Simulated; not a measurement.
# What a change does: single-point calculation on GaN

System: GaN (P6₃mc, 36 atoms in the cell).
Method of the first run: DFT LDA, scalar-relativistic, plane waves, PAW, no spin polarisation.

The structure derives from a Materials Project entry. Text and figures count atoms from 1; the logs count them from 0 in places.

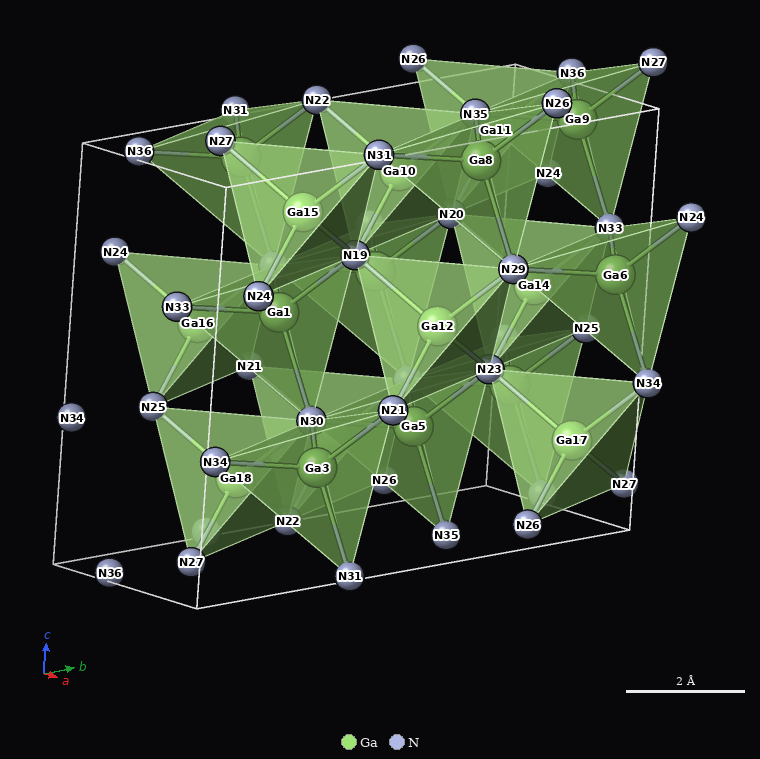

Figure 1. The input geometry (polyhedral view of the cell of the calculation, seen slightly off an axis; polyhedra are completed across the faces of the cell; atoms are numbered from 1 in the order of the input).

### The input, the first run
```yaml
crystal:
  lattice:
    - [4.7276984455, -2.7295379702, 5.1384823971]
    - [0.0, 5.4590759403, 5.1384823971]
    - [-4.7276984455, -2.7295379702, 5.1384823971]
  atoms:
    - { symbol: Ga, position: [0.6108769885, 0.2775436552, 0.6108769885] }
    - { symbol: Ga, position: [0.2775436552, 0.6108769885, 0.6108769885] }
    - { symbol: Ga, position: [0.9442103219, 0.2775436552, 0.2775436552] }
    - { symbol: Ga, position: [0.2775436552, 0.2775436552, 0.9442103219] }
    - { symbol: Ga, position: [0.6108769885, 0.6108769885, 0.2775436552] }
    - { symbol: Ga, position: [0.9442103219, 0.9442103219, 0.6108769885] }
    - { symbol: Ga, position: [0.2775436552, 0.9442103219, 0.2775436552] }
    - { symbol: Ga, position: [0.9442103219, 0.6108769885, 0.9442103219] }
    - { symbol: Ga, position: [0.6108769885, 0.9442103219, 0.9442103219] }
    - { symbol: Ga, position: [0.555321433, 0.555321433, 0.8886547663] }
    - { symbol: Ga, position: [0.2219880996, 0.8886547663, 0.8886547663] }
    - { symbol: Ga, position: [0.8886547663, 0.555321433, 0.555321433] }
    - { symbol: Ga, position: [0.2219880996, 0.555321433, 0.2219880996] }
    - { symbol: Ga, position: [0.555321433, 0.8886547663, 0.555321433] }
    - { symbol: Ga, position: [0.8886547663, 0.2219880996, 0.8886547663] }
    - { symbol: Ga, position: [0.2219880996, 0.2219880996, 0.555321433] }
    - { symbol: Ga, position: [0.8886547663, 0.8886547663, 0.2219880996] }
    - { symbol: Ga, position: [0.555321433, 0.2219880996, 0.2219880996] }
    - { symbol: "N", position: [0.7363452337, 0.4030119004, 0.7363452337] }
    - { symbol: "N", position: [0.4030119004, 0.7363452337, 0.7363452337] }
    - { symbol: "N", position: [0.069678567, 0.4030119004, 0.4030119004] }
    - { symbol: "N", position: [0.4030119004, 0.4030119004, 0.069678567] }
    - { symbol: "N", position: [0.7363452337, 0.7363452337, 0.4030119004] }
    - { symbol: "N", position: [0.069678567, 0.069678567, 0.7363452337] }
    - { symbol: "N", position: [0.4030119004, 0.069678567, 0.4030119004] }
    - { symbol: "N", position: [0.069678567, 0.7363452337, 0.069678567] }
    - { symbol: "N", position: [0.7363452337, 0.069678567, 0.069678567] }
    - { symbol: "N", position: [0.3474563448, 0.3474563448, 0.6807896781] }
    - { symbol: "N", position: [0.0141230115, 0.6807896781, 0.6807896781] }
    - { symbol: "N", position: [0.6807896781, 0.3474563448, 0.3474563448] }
    - { symbol: "N", position: [0.0141230115, 0.3474563448, 0.0141230115] }
    - { symbol: "N", position: [0.3474563448, 0.6807896781, 0.3474563448] }
    - { symbol: "N", position: [0.6807896781, 0.0141230115, 0.6807896781] }
    - { symbol: "N", position: [0.0141230115, 0.0141230115, 0.3474563448] }
    - { symbol: "N", position: [0.6807896781, 0.6807896781, 0.0141230115] }
    - { symbol: "N", position: [0.3474563448, 0.0141230115, 0.0141230115] }
basis:
  ecutwfc: 420
  xc_grid: 2
kpoints:
  mp_grid: { grid: [2, 2, 2], shift: [0.5, 0.5, 0.5] }
hamiltonian:
  xc: lda
scf:
  occupations: { method: gaussian, width: 0.01 }
output:
  forces: true
  stress: true
  eigenvalues: true
```

Launched with:
```bash
dft run input.yaml --threads 4 --pin off --max-ram 8192MiB --backend cpu --events-out ev --progress --plain --runs-dir out
```

Hardware: 4 threads of AMD EPYC (Zen 3), 189 GiB of memory available, shared host.

### Output, shortened to warnings, some set-up lines, iterations and results (the first run)
```
Basis set: ecut = 420 eV, 7793 PW (Γ), exchange–correlation on 108×108×108 points (8 copies of the dense FFT grid, shifted against one another)
Symmetry: 54 space group operations
k-points: 2 of 8 (time reversal used)
Initial density: superposition of atomic densities (neutral atoms: chi_scale 0, normalization atom), corrected by the library's trained network
[...]
SCF iter   1: F=—  HF=-73477.890072 eV  |F-HF|=—  |Δ(HF+E_count)|=         —  Δρ=1.34e-2  dr2=6.70e-1  ethr=1.77e-3  ⟨swp⟩=6.0  Hψ=1457  notcnv=0
SCF iter   2: F=—  HF=-73477.696778 eV  |F-HF|=—  |Δ(HF+E_count)|=   1.93e-1  Δρ=3.62e-3  dr2=3.03e-2  ethr=2.07e-4  ⟨swp⟩=2.0  Hψ=553  notcnv=0  defer=56
SCF iter   3: F=—  HF=-73477.688310 eV  |F-HF|=—  |Δ(HF+E_count)|=   8.47e-3  Δρ=1.59e-3  dr2=4.85e-3  ethr=9.35e-6  ⟨swp⟩=2.0  Hψ=464  notcnv=0  defer=34
SCF iter   4: F=—  HF=-73477.686631 eV  |F-HF|=—  |Δ(HF+E_count)|=   1.68e-3  Δρ=1.18e-4  dr2=3.23e-5  ethr=1.50e-6  ⟨swp⟩=2.0  Hψ=454  notcnv=0  defer=34
SCF iter   5: F=—  HF=-73477.685960 eV  |F-HF|=—  |Δ(HF+E_count)|=   6.71e-4  Δρ=4.29e-5  dr2=5.80e-6  ethr=9.97e-9  ⟨swp⟩=2.0  Hψ=664  notcnv=0  defer=34
SCF iter   6: F=—  HF=-73477.685955 eV  |F-HF|=—  |Δ(HF+E_count)|=   4.71e-6  Δρ=1.26e-5  dr2=5.02e-7  ethr=1.79e-9  ⟨swp⟩=2.0  Hψ=663  notcnv=0  defer=34
SCF iter   7: F=-73477.685955 eV  HF=-73477.685955 eV  |F-HF|=2.47e-10  |Δ(HF+E_count)|=   1.35e-8  Δρ=4.05e-6  dr2=7.25e-8  ethr=3.09e-11  ⟨swp⟩=9.0  Hψ=1607  notcnv=0
SCF 1 converged in 7 iterations: F = -73477.685955 eV  dr2 = 7.25e-8
SCF converged after 7 iterations
Free energy (F): -73477.685955 eV
Harris-Foulkes:  -73477.685955 eV  (|F-HF|=2.47e-10)
Internal energy: -73477.685955 eV  (E = F + TS)
E sigma→0 (E₀):  -73477.685955 eV
Fermi energy:    11.399269 eV
--- Per-component energies (eV) ---
  E_band       = -80.281642
  E_kinetic    = 4465.149993
  E_local      = -34732.078898  (includes V_loc(G=0)·N_el)
  E_nonlocal   = 8599.326445
  E_hartree    = 15974.634767
  E_xc         = -2308.258326
  E_vxc        = -2424.945167  (∫ρ·V_xc dr)
  E_paw        = -36632.053150  (= ΣΔE_a)
  E_vpaw       = -7937.038865  (= ΣTr[D̂ρ^β])
  E_aug_tail   = 0.000292  (compensation charges beyond the density's cutoff)
  E_ewald      = -28876.960510
  E_core_change = 32.553431  (= ΣΔE_core)
  E_smearing   = -0.000000  (= −TS)
  E_closure    = 0.000000  (closes the sum)
  Σ components = -73477.685955   (vs F -73477.685955, Δ=0.00e0)
--- Forces (eV/Å), atoms counted from 1 ---
  atom   1  Ga    -0.00000000    -0.00000000     0.00049713
  atom   2  Ga     0.00000000    -0.00000000     0.00049713
  atom   3  Ga    -0.00000000    -0.00000000     0.00049713
  atom   4  Ga    -0.00000000    -0.00000000     0.00049713
  atom   5  Ga    -0.00000000    -0.00000000     0.00049713
  atom   6  Ga     0.00000000    -0.00000000     0.00049713
  atom   7  Ga     0.00000000    -0.00000000     0.00049713
  atom   8  Ga     0.00000000    -0.00000000     0.00049713
  atom   9  Ga    -0.00000000    -0.00000000     0.00049713
  atom  10  Ga     0.00000000     0.00000000     0.00000032
  atom  11  Ga    -0.00000000     0.00000000     0.00000032
  atom  12  Ga    -0.00000000     0.00000000     0.00000032
  atom  13  Ga    -0.00000000     0.00000000     0.00000032
  atom  14  Ga     0.00000000     0.00000000     0.00000032
  atom  15  Ga     0.00000000     0.00000000     0.00000032
  atom  16  Ga    -0.00000000     0.00000000     0.00000032
  atom  17  Ga     0.00000000     0.00000000     0.00000032
  atom  18  Ga     0.00000000     0.00000000     0.00000032
  atom  19  N      0.00000000     0.00000000    -0.00175896
  atom  20  N      0.00000000     0.00000000    -0.00175896
  atom  21  N      0.00000000     0.00000000    -0.00175896
  atom  22  N      0.00000000     0.00000000    -0.00175896
  atom  23  N      0.00000000     0.00000000    -0.00175896
  atom  24  N      0.00000000     0.00000000    -0.00175896
  atom  25  N     -0.00000000     0.00000000    -0.00175896
  atom  26  N      0.00000000     0.00000000    -0.00175896
  atom  27  N      0.00000000     0.00000000    -0.00175896
  atom  28  N      0.00000000    -0.00000000     0.00126467
  atom  29  N      0.00000000    -0.00000000     0.00126467
  atom  30  N     -0.00000000    -0.00000000     0.00126467
[...]
```

For the second run the input was changed thus:
```diff
-  ecutwfc: 420
-  xc: lda
+  xc: pbesol
```

What does this change do to the results?

The total energies belong to different methods, so their difference says nothing on which is more stable or more accurate. The gap on the mesh goes from 3.45 to 3.41 eV. The pressure goes from 0.01 to 5.75 GPa. The functional changes from LDA to PBEsol. The number of SCF iterations is the same.

### Output, shortened to warnings, some set-up lines, iterations and results (the second run)
```
Basis set: ecut = 420 eV, 7793 PW (Γ), exchange–correlation on 108×108×108 points (8 copies of the dense FFT grid, shifted against one another)
Symmetry: 54 space group operations
k-points: 2 of 8 (time reversal used)
Initial density: superposition of atomic densities (neutral atoms: chi_scale 0, normalization atom), corrected by the library's trained network
[...]
SCF iter   1: F=—  HF=-74211.204521 eV  |F-HF|=—  |Δ(HF+E_count)|=         —  Δρ=1.25e-2  dr2=5.97e-1  ethr=1.77e-3  ⟨swp⟩=6.0  Hψ=1457  notcnv=0
SCF iter   2: F=—  HF=-74211.031305 eV  |F-HF|=—  |Δ(HF+E_count)|=   1.73e-1  Δρ=1.97e-3  dr2=1.58e-2  ethr=1.84e-4  ⟨swp⟩=2.0  Hψ=553  notcnv=0  defer=56
SCF iter   3: F=—  HF=-74211.028883 eV  |F-HF|=—  |Δ(HF+E_count)|=   2.42e-3  Δρ=8.68e-4  dr2=2.26e-3  ethr=4.86e-6  ⟨swp⟩=2.0  Hψ=467  notcnv=0  defer=34
SCF iter   4: F=—  HF=-74211.029054 eV  |F-HF|=—  |Δ(HF+E_count)|=   1.70e-4  Δρ=1.94e-4  dr2=1.50e-4  ethr=6.99e-7  ⟨swp⟩=3.0  Hψ=730  notcnv=0  defer=34
SCF iter   5: F=—  HF=-74211.028887 eV  |F-HF|=—  |Δ(HF+E_count)|=   1.67e-4  Δρ=1.05e-4  dr2=2.98e-5  ethr=4.62e-8  ⟨swp⟩=2.0  Hψ=662  notcnv=0  defer=34
SCF iter   6: F=—  HF=-74211.028194 eV  |F-HF|=—  |Δ(HF+E_count)|=   6.93e-4  Δρ=1.55e-5  dr2=6.26e-7  ethr=9.19e-9  ⟨swp⟩=2.0  Hψ=644  notcnv=0  defer=34
SCF iter   7: F=-74211.028194 eV  HF=-74211.028194 eV  |F-HF|=1.78e-9  |Δ(HF+E_count)|=   3.43e-7  Δρ=4.69e-6  dr2=7.92e-8  ethr=3.09e-11  ⟨swp⟩=9.5  Hψ=1613  notcnv=0
SCF 1 converged in 7 iterations: F = -74211.028194 eV  dr2 = 7.92e-8
SCF converged after 7 iterations
Free energy (F): -74211.028194 eV
Harris-Foulkes:  -74211.028194 eV  (|F-HF|=1.78e-9)
Internal energy: -74211.028194 eV  (E = F + TS)
E sigma→0 (E₀):  -74211.028194 eV
Fermi energy:    11.610372 eV
--- Per-component energies (eV) ---
  E_band       = 8.351166
  E_kinetic    = 4464.068767
  E_local      = -34671.760263  (includes V_loc(G=0)·N_el)
  E_nonlocal   = 8561.452540
  E_hartree    = 15970.479684
  E_xc         = -2307.136826
  E_vxc        = -2420.872688  (∫ρ·V_xc dr)
  E_paw        = -37367.211419  (= ΣΔE_a)
  E_vpaw       = -7865.494732  (= ΣTr[D̂ρ^β])
  E_aug_tail   = 0.000453  (compensation charges beyond the density's cutoff)
  E_ewald      = -28876.960510
  E_core_change = 16.039380  (= ΣΔE_core)
  E_smearing   = -0.000000  (= −TS)
  E_closure    = 0.000000  (closes the sum)
  Σ components = -74211.028194   (vs F -74211.028194, Δ=0.00e0)
--- Forces (eV/Å), atoms counted from 1 ---
  atom   1  Ga    -0.00000000    -0.00000000     0.00014435
  atom   2  Ga    -0.00000000    -0.00000000     0.00014435
  atom   3  Ga     0.00000000    -0.00000000     0.00014435
  atom   4  Ga     0.00000000    -0.00000000     0.00014435
  atom   5  Ga    -0.00000000    -0.00000000     0.00014435
  atom   6  Ga     0.00000000    -0.00000000     0.00014435
  atom   7  Ga    -0.00000000    -0.00000000     0.00014435
  atom   8  Ga     0.00000000    -0.00000000     0.00014435
  atom   9  Ga     0.00000000    -0.00000000     0.00014435
  atom  10  Ga     0.00000000     0.00000000    -0.00033170
  atom  11  Ga    -0.00000000     0.00000000    -0.00033170
  atom  12  Ga     0.00000000     0.00000000    -0.00033170
  atom  13  Ga     0.00000000     0.00000000    -0.00033170
  atom  14  Ga    -0.00000000     0.00000000    -0.00033170
  atom  15  Ga     0.00000000     0.00000000    -0.00033170
  atom  16  Ga     0.00000000     0.00000000    -0.00033170
  atom  17  Ga    -0.00000000     0.00000000    -0.00033170
  atom  18  Ga     0.00000000     0.00000000    -0.00033170
  atom  19  N     -0.00000000     0.00000000    -0.00147755
  atom  20  N     -0.00000000     0.00000000    -0.00147755
  atom  21  N     -0.00000000     0.00000000    -0.00147755
  atom  22  N      0.00000000     0.00000000    -0.00147755
  atom  23  N     -0.00000000     0.00000000    -0.00147755
  atom  24  N      0.00000000     0.00000000    -0.00147755
  atom  25  N     -0.00000000     0.00000000    -0.00147755
  atom  26  N     -0.00000000     0.00000000    -0.00147755
  atom  27  N     -0.00000000     0.00000000    -0.00147755
  atom  28  N     -0.00000000    -0.00000000     0.00165262
  atom  29  N     -0.00000000    -0.00000000     0.00165262
  atom  30  N     -0.00000000    -0.00000000     0.00165262
[...]
```

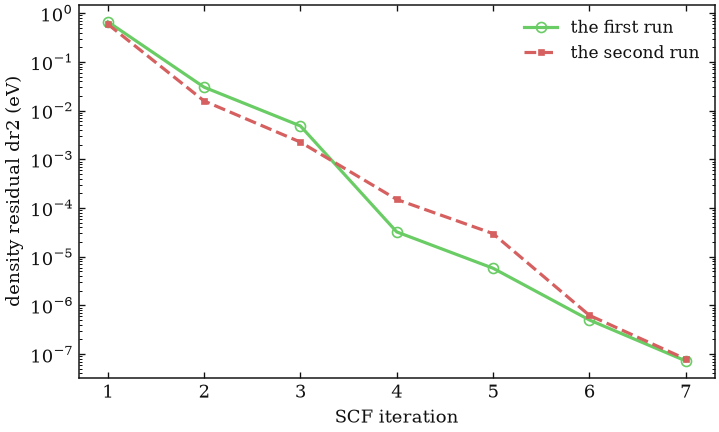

Figure 2. Convergence of the two runs: density residual dr2 against the SCF iteration. The first run takes 7 iterations in all, and the second run takes 7.

### The two runs side by side

| quantity | the first run | the second run |
| --- | --- | --- |
| outcome | converged | converged |
| free energy per atom (eV) | −2041.0468 | −2061.4174 |
| gap on the mesh (eV) | 3.45 | 3.41 |
| pressure (GPa) | 0.01 | 5.75 |
| largest force (eV/Å) | 0.002 | 0.002 |
| SCF iterations | 7 | 7 |
| irreducible k-points | 2 | 2 |
| plane waves at Γ | 7793 | 7793 |
| wall time (shared host) | 20 s | 23 s |

For the second run: The cell is under a pressure of 5.7 GPa at this level, so it is not at its volume of zero pressure.
